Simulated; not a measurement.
```
CELL_PARAMETERS angstrom
3.65131 0.00000 0.00000
0.00000 6.05892 0.00000
0.00000 0.00000 26.59448
ATOMIC_POSITIONS crystal
S 0.00000 0.81940 0.27098
Sn 0.50000 0.96149 0.32347
S 0.00000 0.22940 0.35996
S 0.50000 0.74229 0.40321
Sn 0.00000 0.99912 0.44035
S 0.50000 0.24142 0.47976
S 0.00000 0.75856 0.52025
Sn 0.50000 0.00086 0.55965
S 0.00000 0.25770 0.59679
S 0.50000 0.77060 0.64004
Sn 0.00000 0.03853 0.67653
S 0.50000 0.18063 0.72901
```

All numbers below come from DFT PBEsol, scalar-relativistic, plane waves, PAW.

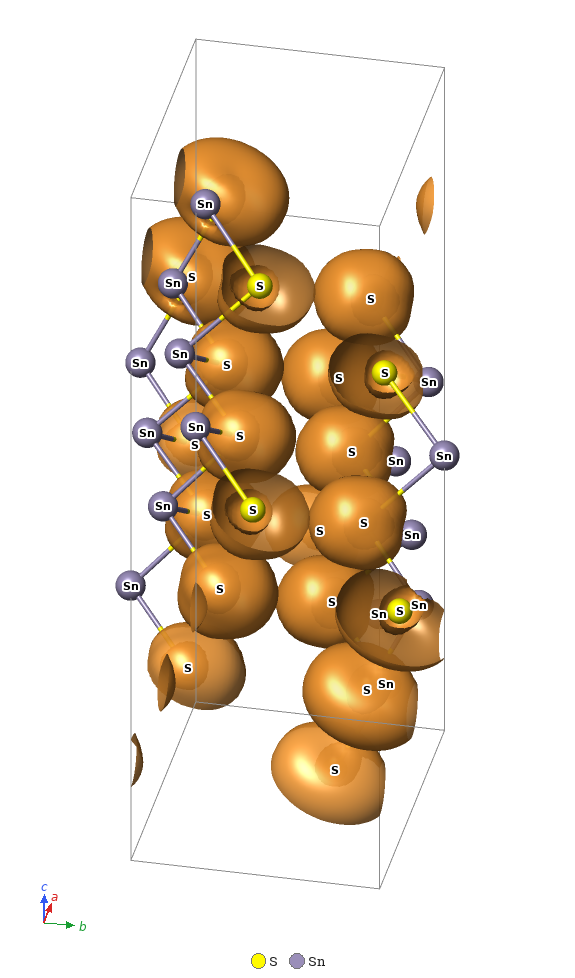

SnS₂ (slab). Isosurface of the electron localisation function at 0.75 (orange), seen at an oblique angle. Core shells and regions of very low density are left out. Sticks mark near contacts.

In a PAW calculation such maps are meaningful between the atoms, not at the nuclei.

> Describe the localisation domains.

The ELF exceeds this value in eight regions wrapped around S (the valence shell of each), counted in one cell of 12 atoms. Counts are for one cell; the picture repeats the cell along the surface. Along the contacts the grid gives the following. Sn–S (2.45 Å): the ELF peaks at about 0.85 in the valence shell of S, 0.8 Å from its nucleus, and is about 0.55 at the midpoint. Sn–S (2.50 Å): the ELF peaks at about 0.85 in the valence shell of S, 0.8 Å from its nucleus, and is about 0.55 at the midpoint.

> Does the calculation make it a metal, or give it a gap?

It is gapped, with a Kohn–Sham gap of 1.5 eV at the computed k-points (the band edges may lie off the mesh, which would make the gap smaller).

Timing: the PBEsol relaxation behind this (12 atoms in its input) needed 9.5 min (wall time) on one thread of Intel Xeon at 2.7 GHz, with a peak memory of 0.82 GiB. Command: `dft run input.yaml --threads 1 --pin off --max-ram 2560MiB --backend cpu --events-out ev --progress --plain --runs-dir out`. The host was shared, and the program was a development build.
